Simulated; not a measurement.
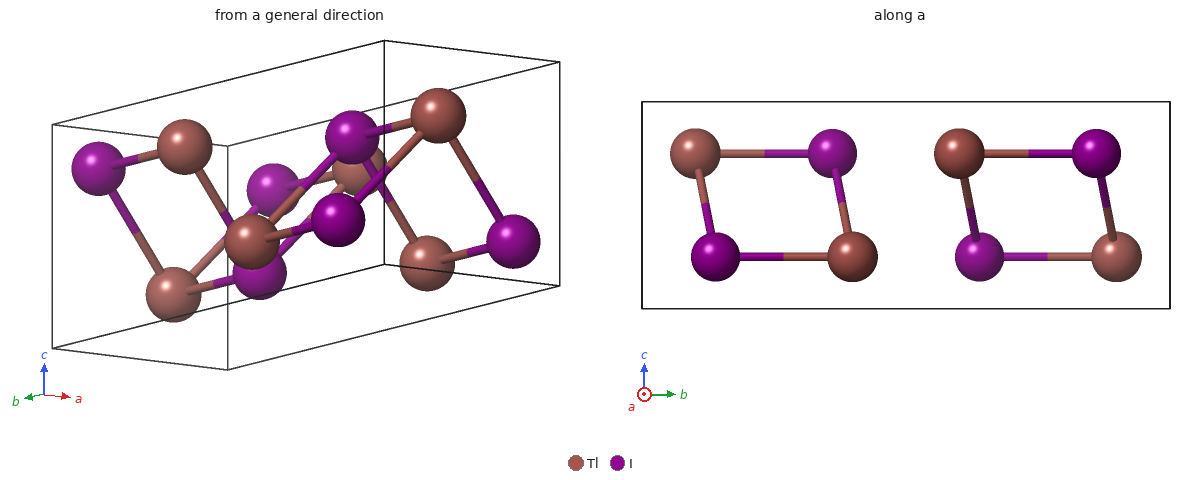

Structure drawing (ball-and-stick), viewed from a general direction and along the a axis. The parallelepiped is the conventional unit cell.

Cell constants: a = 4.57 Å, b = 12.45 Å, c = 4.87 Å, α = 90.00°, β = 90.00°, γ = 90.00°.

Connected in the drawing: I–Tl up to 3.69 Å (cut-off distances).

Count the atoms and give the formula.

TlI. The cell holds 4 Tl, 4 I, counting shared atoms by their share.

Which of the 230 space groups is it?

Cmcm (No. 63), with Tl on 4c and I on 4c.

How do the bonded atoms link up through the crystal?

The bonds build TlI layers parallel to (010).

The structure comes from a structure as deposited in the Crystallography Open Database. The cell was then strained or its atoms displaced on purpose. It was the input of a calculation with the program.

Run time: the run behind this (8 atoms in its input, 3 SCF iterations) took 2.7 min of wall time on one thread of Arm Neoverse V2, with a peak memory of 0.84 GiB. The host was shared, so the time is rough. The program was a development build.
